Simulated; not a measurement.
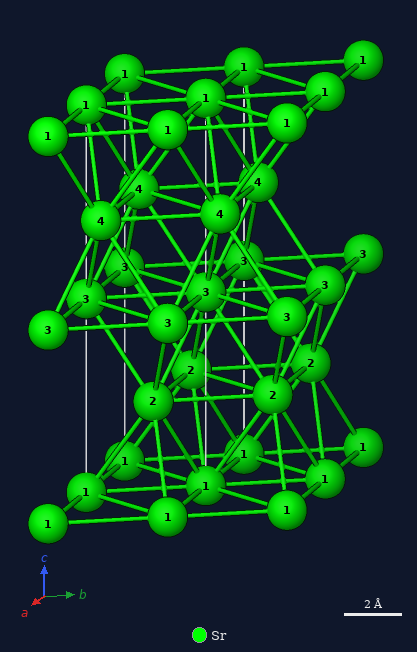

The starting point is a symmetric starting cell of Sr. A ball-and-stick model of the cell of the calculation, repeated 2 × 2 × 1 with one cell outlined, seen slightly off an axis.

Theory: DFT r2SCAN, scalar-relativistic, plane waves, PAW. Set-up: plane-wave cutoff 500 eV; k-point mesh 12 × 12 × 4; occupations gaussian; smearing width 0.1 eV; no spin polarisation.

Now this is done to it. The cell is strained by +1.8 % along c and +3.3 % across it (volume +8.7 %), the atoms keeping their fractional coordinates. No relaxation follows. The starting cell wasn't computed here and needn't be at equilibrium, so pressure and forces aren't due to the change alone.

Question: What does the calculation give for the changed structure?

Answer: The pressure is −0.9 GPa (not all of it need come from the change, since the unchanged cell can be under pressure at this level too). The principal stresses (compression positive) are −0.7 GPa along c and −0.9 GPa across it. All forces vanish by symmetry. Near-neighbour distances before and after: Sr–Sr 4.301 → 4.444 Å, Sr–Sr 4.329 → 4.430 Å. The space group stays P6_3/mmc (No. 194).

Drawn alike, the variant:

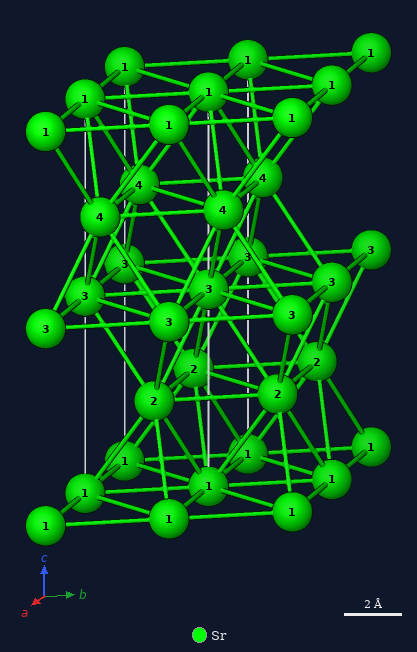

Run time: the r2SCAN single point behind this (4 atoms in its input) needed 22 s of wall time on one thread (processor not recorded). The program was a development build.
